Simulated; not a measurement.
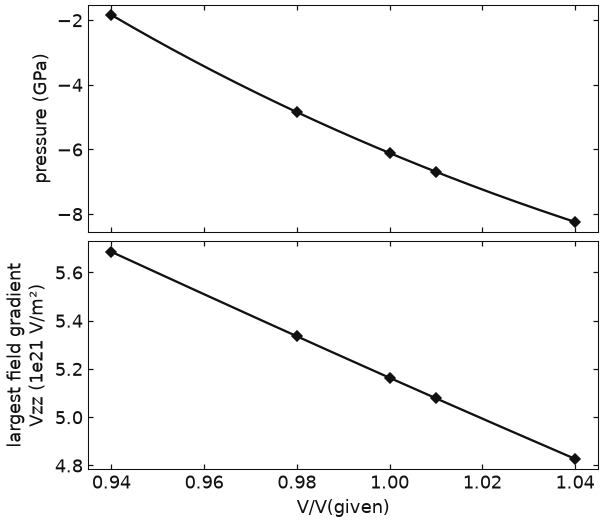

Method: periodic Kohn-Sham DFT of a crystal at fixed atoms, scaled to the stated factor times the given cell; pressure positive in compression. Level: LDA.

| setting | value |
| --- | --- |
| method | all-electron PAW |
| relativity | scalar |
| k mesh | 11×11×11 |
| occupations | Fermi–Dirac |
| smearing width | 0.05 eV |
| nucleus | Gaussian |

Structure:
```
La Cu
1.0
     4.34600    0.00000    0.00000
    -2.17300    3.76375    0.00000
     0.00000    0.00000    3.80700
La Cu
1 2
Direct
  0.00000 0.00000 0.00000
  0.33333 0.66667 0.50000
  0.66667 0.33333 0.50000
```

Pressure and largest field gradient Vzz against V/V(given) for LaCu₂, space group P6/mmm (No. 191).

V(given) is 20.76 Å³/atom.

The pressure falls from −1.839 GPa at V/V(given) 0.94 to −8.246 GPa at 1.04. The largest field gradient Vzz falls from 5.685 1e21 V/m² at V/V(given) 0.94 to 4.827 1e21 V/m² at 1.04.

Note: field gradient without spin-orbit coupling on heavy atoms; no gap: field gradients move with the k mesh; no spin-orbit coupling on heavy atoms; the volumes run don't bracket the minimum of the energy, so any equilibrium value is extrapolated; the atomic fractions, and in a volume scan the shape, are frozen while scaling, which makes layered, chain and framework solids too stiff.

Timing: 5 timed runs behind this (inputs of 3 atoms) took 22 to 32 s of wall time each (median 23 s), on one thread of Intel Xeon 6975P-C (Granite Rapids). Launch command: `dft run input.yaml --threads 1 --pin off --max-ram 4096MiB --backend cpu --events-out ev --progress --plain --runs-dir out`. The hosts were shared, and the program was a development build.
